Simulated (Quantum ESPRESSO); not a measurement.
## A series of single points on AlN

System: AlN (P6₃mc, 4 atoms in the cell).
Method: Kohn-Sham DFT of a periodic cell, LDA, PseudoDojo 0.4.1 SR LDA standard, no spin polarisation (Quantum ESPRESSO 7.5).

The 7 runs differ only in the geometry, by an even scaling of the cell at fixed fractional positions. The structure derives from an entry of the Crystallography Open Database.

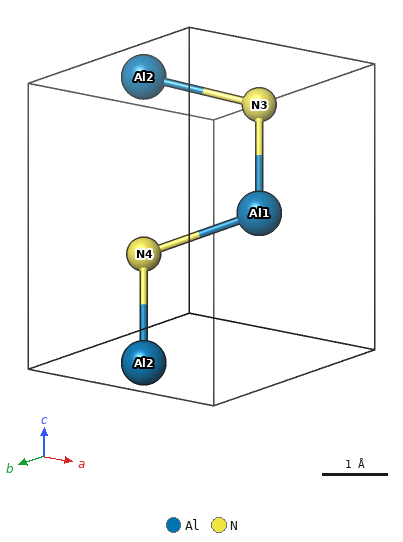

Figure 1. The structure of run 4 (ball-and-stick view of the cell of the calculation, seen at an oblique angle; atoms are numbered from 1 in the order of the input).

### Input of run 4
```
&CONTROL
  calculation = 'scf'
  prefix = 'pwscf'
  outdir = './tmp'
  pseudo_dir = './pseudo'
  tprnfor = .true.
  tstress = .true.
  disk_io = 'nowf'
/
&SYSTEM
  ibrav = 0
  nat = 4
  ntyp = 2
  ecutwfc = 84
  nbnd = 14
  occupations = 'smearing'
  smearing = 'fd'
  degauss = 0.00367493
/
&ELECTRONS
  conv_thr = 8d-10
  electron_maxstep = 120
  mixing_beta = 0.5
/
ATOMIC_SPECIES
Al    26.9815 Al.upf
N     14.0070 N.upf
CELL_PARAMETERS angstrom
   3.1130000000    0.0000000000    0.0000000000
  -1.5565000000    2.6959370820    0.0000000000
   0.0000000000    0.0000000000    4.9810000000
ATOMIC_POSITIONS crystal
Al     0.6666666667    0.3333333333    0.5000000000
Al     0.3333333333    0.6666666667    0.0000000000
N      0.6666666667    0.3333333333    0.8800000000
N      0.3333333333    0.6666666667    0.3800000000
K_POINTS automatic
10 10 6 0 0 0
```

Command:
```bash
OMP_NUM_THREADS=1 pw.x -in pw.in > pw.out
```

Run 6 differs from it as follows:
```diff
-   3.1130000000    0.0000000000    0.0000000000
-  -1.5565000000    2.6959370820    0.0000000000
-   0.0000000000    0.0000000000    4.9810000000
+   3.1539652241    0.0000000000    0.0000000000
+  -1.5769826120    2.7314140067    0.0000000000
+   0.0000000000    0.0000000000    5.0465469904
```

### Results, with one run withheld

| run | volume per atom (Å³) | free energy per atom, from the lowest run given (meV) | pressure (GPa) | gap on the mesh (eV) |
| --- | --- | --- | --- | --- |
| 1 | 9.824 | 6.69 | 7.29 | 4.82 |
| 2 | 10.033 | 0.35 | 2.46 | 4.62 |
| 3 | 10.242 | 0.00 | −1.90 | 4.44 |
| 4 | 10.451 | 5.07 | −5.85 | 4.26 |
| 5 | 10.660 | 15.05 | −9.42 | 4.08 |
| 6 | 10.869 | ? | ? | ? |
| 7 | 11.078 | 47.90 | −15.58 | 3.75 |

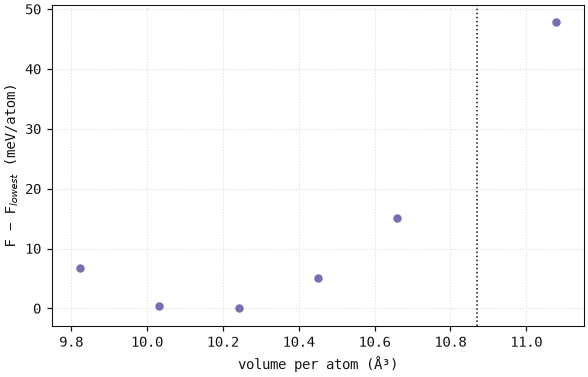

Figure 2. Free energy per atom of the runs given; the dotted line marks run 6.

Estimate the energy of run 6 from the others.

A cubic polynomial in V^(−2/3) (the Birch–Murnaghan form), fitted to the 6 runs given, misses them by under 0.01 meV per atom. With x = V^(−2/3) − 0.21032 Å⁻², it reads F = 2.4328 − 1985.2 x + 3.3096e+05 x² − 99002 x³ (meV per atom). At run 6 it gives 29.46 meV per atom, and the run itself gives 29.47. The slope of the fit gives a pressure −dF/dV of −12.64 GPa there, and the run prints −12.66 GPa. The fit has its minimum at 10.149 Å³ per atom, where V d²F/dV² gives 211 GPa. Cell shape and fractional positions are held, so this is the stiffness under even scaling; the relaxed bulk modulus wasn't computed. The gap on the mesh goes, without turning, from 4.82 eV in run 1 to 3.75 eV in run 7; run 6 has 3.91 eV. These are gaps of this functional on this mesh, which can miss the band edges; they aren't the measured gap.

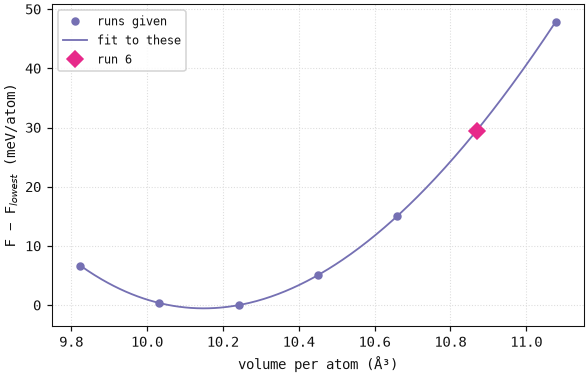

Figure 3. The fit and the withheld run.

### Some lines of the output (run 6)
```
[...]
     total energy              =     -51.33961045 Ry
     total energy              =     -51.36293833 Ry
     total energy              =     -51.36590805 Ry
     total energy              =     -51.36586915 Ry
     total energy              =     -51.36617181 Ry
     total energy              =     -51.36617416 Ry
     total energy              =     -51.36617509 Ry
     total energy              =     -51.36617538 Ry
     total energy              =     -51.36617540 Ry
     the Fermi energy is     8.8262 ev
!    total energy              =     -51.36617540 Ry
     The total energy is F=E-TS. E is the sum of the following terms:
     Computing stress (Cartesian axis) and pressure
          total   stress  (Ry/bohr**3)                   (kbar)     P=     -126.55
```

Run times: 7 timed runs behind this (LDA single point; inputs of 4 atoms) took 32 to 43 s of wall time each (median 40 s), on one thread of Arm Neoverse V2. The hosts were shared with other jobs.
